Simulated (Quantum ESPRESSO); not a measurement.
## A series of single points on BaTiO3

System: BaTiO3 (P4mm, 5 atoms in the cell).
Method: Kohn-Sham DFT of a periodic cell, AM05, spin-orbit coupling, PseudoDojo 0.4 FR PBE standard, no spin polarisation (Quantum ESPRESSO 7.5).

The 7 runs differ only in the geometry, by an even scaling of the cell at fixed fractional positions. The structure derives from an entry of the Crystallography Open Database.

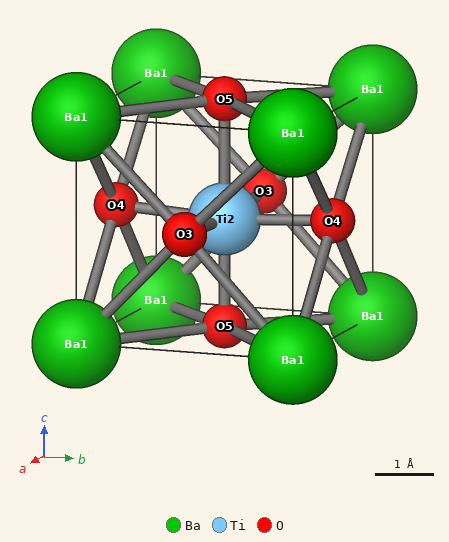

Figure 1. The structure of run 4 (ball-and-stick view of the cell of the calculation, seen slightly off an axis; atoms are numbered from 1 in the order of the input).

## Input of run 4
```
&CONTROL
  calculation = 'scf'
  prefix = 'pwscf'
  outdir = './tmp'
  pseudo_dir = './pseudo'
  tprnfor = .true.
  tstress = .true.
  disk_io = 'nowf'
/
&SYSTEM
  ibrav = 0
  nat = 5
  ntyp = 3
  ecutwfc = 84
  nbnd = 56
  input_dft = 'XC-000I-000I-120L-135L-000I-000I'
  occupations = 'smearing'
  smearing = 'fd'
  degauss = 0.00367493
  noncolin = .true.
  lspinorb = .true.
/
&ELECTRONS
  conv_thr = 1d-09
  electron_maxstep = 120
  mixing_beta = 0.5
/
ATOMIC_SPECIES
Ba   137.3270 Ba.upf
Ti    47.8670 Ti.upf
O     15.9990 O.upf
CELL_PARAMETERS angstrom
   3.9998000000    0.0000000000    0.0000000000
   0.0000000000    3.9998000000    0.0000000000
   0.0000000000    0.0000000000    4.0180000000
ATOMIC_POSITIONS crystal
Ba     0.0000000000    0.0000000000    0.0000000000
Ti     0.5000000000    0.5000000000    0.4900000000
O      0.0000000000    0.5000000000    0.5170000000
O      0.5000000000    0.0000000000    0.5170000000
O      0.5000000000    0.5000000000    0.0190000000
K_POINTS automatic
3 3 3 0 0 0
```

Command:
```bash
OMP_NUM_THREADS=1 pw.x -in pw.in > pw.out
```

Run 6 differs from it as follows:
```diff
-   3.9998000000    0.0000000000    0.0000000000
-   0.0000000000    3.9998000000    0.0000000000
-   0.0000000000    0.0000000000    4.0180000000
+   4.0524349834    0.0000000000    0.0000000000
+   0.0000000000    4.0524349834    0.0000000000
+   0.0000000000    0.0000000000    4.0708744845
```

## Results, with one run withheld

| run | volume per atom (Å³) | free energy per atom, from the lowest run given (meV) | pressure (GPa) | gap on the mesh (eV) |
| --- | --- | --- | --- | --- |
| 1 | 12.085 | 16.48 | 9.33 | 2.04 |
| 2 | 12.342 | 4.98 | 5.03 | 2.03 |
| 3 | 12.599 | 0.00 | 1.19 | 2.01 |
| 4 | 12.856 | 0.86 | −2.25 | 1.99 |
| 5 | 13.113 | 6.93 | −5.32 | 1.96 |
| 6 | 13.371 | ? | ? | ? |
| 7 | 13.628 | 32.56 | −10.52 | 1.91 |

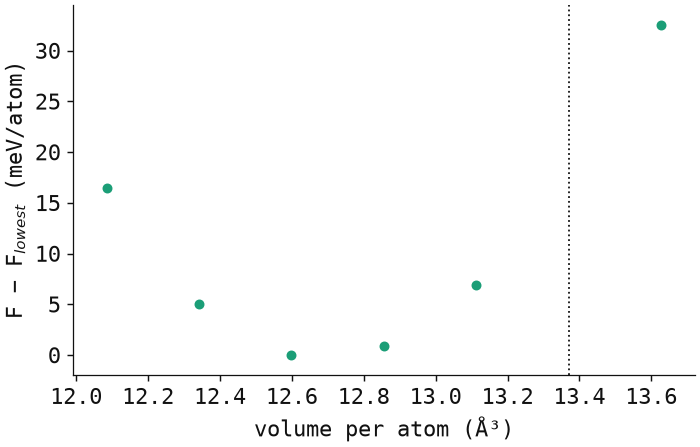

Figure 2. Free energy per atom of the runs given; the dotted line marks run 6.

What should run 6 give?

A cubic polynomial in V^(−2/3) (the Birch–Murnaghan form), fitted to the 6 runs given, misses them by under 0.01 meV per atom. With x = V^(−2/3) − 0.18319 Å⁻², it reads F = −0.13434 − 589.22 x + 4.5303e+05 x² + 7.5495e+05 x³ (meV per atom). At run 6 it gives 17.69 meV per atom, and the run itself gives 17.66. The slope of the fit gives a pressure −dF/dV of −8.03 GPa there, and the run prints −8.06 GPa. The fit has its minimum at 12.687 Å³ per atom, where V d²F/dV² gives 172 GPa. Cell shape and fractional positions are held, so this is the stiffness under even scaling; the relaxed bulk modulus wasn't computed. The gap on the mesh goes, without turning, from 2.04 eV in run 1 to 1.91 eV in run 7; run 6 has 1.94 eV. These are gaps of this functional on this mesh, which can miss the band edges; they aren't the measured gap.

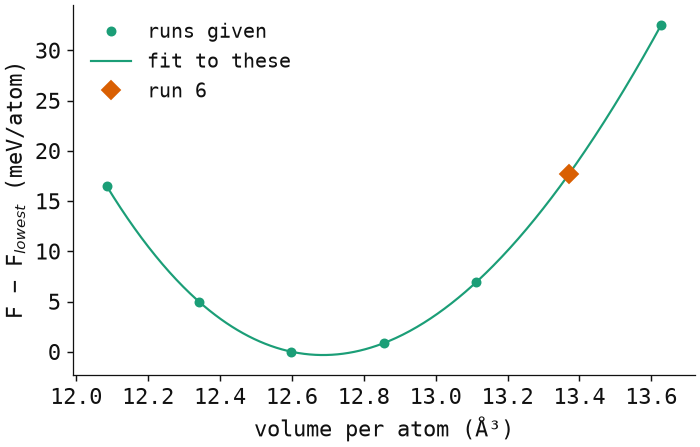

Figure 3. The fit and the withheld run.

## Some lines of the output (run 6)
```
[...]
     total energy              =    -273.90016694 Ry
     total energy              =    -273.83355249 Ry
     total energy              =    -273.87190887 Ry
     total energy              =    -273.87201973 Ry
     total energy              =    -273.87238858 Ry
     total energy              =    -273.87239365 Ry
     total energy              =    -273.87238800 Ry
     total energy              =    -273.87239137 Ry
     total energy              =    -273.87239141 Ry
     the Fermi energy is    10.5719 ev
!    total energy              =    -273.87239141 Ry
     The total energy is F=E-TS. E is the sum of the following terms:
     Computing stress (Cartesian axis) and pressure
          total   stress  (Ry/bohr**3)                   (kbar)     P=      -80.63
```

Notes: Further notes kept with the run: potentials made for another functional. Points of doubt noted for this run: coarse mesh; potentials made for another functional.

Timing: 7 timed runs behind this (AM05 single point with spin-orbit coupling; inputs of 5 atoms) took 53 to 61 s of wall time each (median 58 s), on one thread of AMD EPYC 7B13 (Zen 3). The hosts were shared, so the times are rough.
